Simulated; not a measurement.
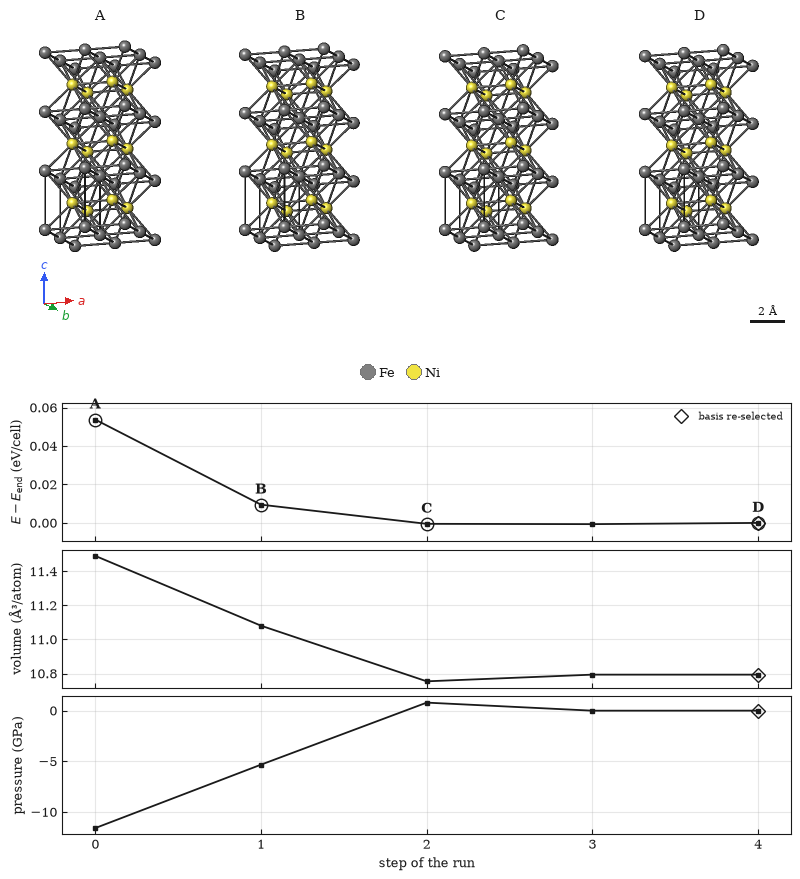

Frames of a relaxation of crystalline FeNi (set up in P4/mmm) (coarse preliminary run), marked on the history of the run. The picture is a ball-and-stick view of the cell of the calculation, repeated 2 × 2 × 3 with one cell outlined, seen from a free direction.

Method: DFT PBEsol, scalar-relativistic, plane waves, PAW. Settings: plane-wave cutoff 420 eV; k-point mesh 8 × 8 × 6; occupations gaussian; smearing width 0.1 eV; collinear spin; cell and atoms relaxed; force threshold 0.05 eV/Å; at most 80 steps.

Q: What happens along the run?

A: No atom moves by more than 0.005 Å relative to the cell. The volume changes by −6.1 %, with a = b 2.533 → 2.479 Å (−2.1 %), c 3.582 → 3.513 Å (−1.9 %). Among the contacts that change: Fe–Fe 2.533 → 2.479 Å, Ni–Ni 2.533 → 2.479 Å, Fe–Ni 2.533 → 2.481 Å. The space group stays P4/mmm (No. 123). The energy falls by 53.8 meV per cell of the calculation in 3 accepted moves (4 points after the start). All forces vanish by symmetry, so only the cell relaxes. Pressure: −11.58 GPa at the start and 0.00 GPa at the end. At 1 point the geometry stayed and the basis and grid were re-selected for the new cell (energy shift of 0.6 meV per cell of the calculation at most each time). Energy changes below include the shifts from bases selected anew. From step 0 to 1: volume −3.6 %, energy −44.3 meV per cell of the calculation. From step 1 to 2: volume −2.9 %, energy −10.0 meV per cell of the calculation. From step 2 to 4: volume +0.4 %, energy +0.5 meV per cell of the calculation.

```tsv
step	E − E(0), meV/atom	pressure, GPa	volume, Å³/atom	note
0	0.00	-11.58	11.491	
1	-22.13	-5.33	11.081	
2	-27.12	0.80	10.754	
3	-27.19	0.00	10.794	
4	-26.88	0.00	10.794	same geometry, new basis
```

A run of the PBEsol cell relaxation behind this (2 atoms in its input) took 22 s on one thread of Arm Neoverse V2, with a peak memory of 0.34 GiB. The command was `dft run input.yaml --threads 1 --pin off --max-ram 3072MiB --backend cpu --events-out ev --progress --plain --runs-dir out`. The host was shared with other jobs. The program was a development build.
